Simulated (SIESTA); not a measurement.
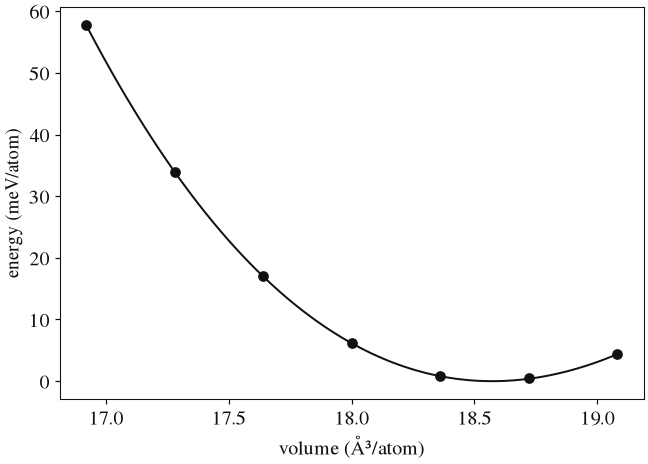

The picture above shows the energy against volume.

Calculation (SIESTA 5.4.2): DFT in numerical atomic orbitals with pseudopotentials, no spin polarisation; energies at scaled volumes of the given cell, shape and fractions fixed, counted from the fit's minimum, third-order Birch-Murnaghan fit. Level: PBE.

Question: For which of these solids was it computed?
A. Al₂Au, Fm-3m (No. 225)
B. RuS₂, Pa-3 (No. 205)
C. Ta₂N, P-3m1 (No. 164)

Answer: A, Al₂Au: energy from 0.43 meV/atom to 57.71 meV/atom, V0 18.57 Å³/atom, B0 106 GPa. The others give: Ta₂N, energy from 0.49 meV/atom to 58.84 meV/atom, V0 13.71 Å³/atom, B0 281 GPa; RuS₂, energy from 0.12 meV/atom to 82.99 meV/atom, V0 15.24 Å³/atom, B0 168 GPa.

For Al₂Au, limits of the calculation: mulliken charges mean little with such far-reaching orbitals; short basis over semicore shells; spin-orbit coupling left out, heavy elements.

For RuS₂, limits of the calculation: mulliken charges mean little with such far-reaching orbitals; the atomic fractions, and in a volume scan the shape, are frozen while scaling, which makes layered, chain and framework solids too stiff.

For Ta₂N, limits of the calculation: mulliken charges mean little with such far-reaching orbitals; short basis over semicore shells; the atomic fractions, and in a volume scan the shape, are frozen while scaling, which makes layered, chain and framework solids too stiff.

Time and hardware: 3 timed runs behind this (PBE equation of state; inputs of 3 to 12 atoms) needed 8.2 to 28 min of wall time each, on one thread of various Arm Neoverse and Intel Xeon processors. The hosts were shared with other jobs.
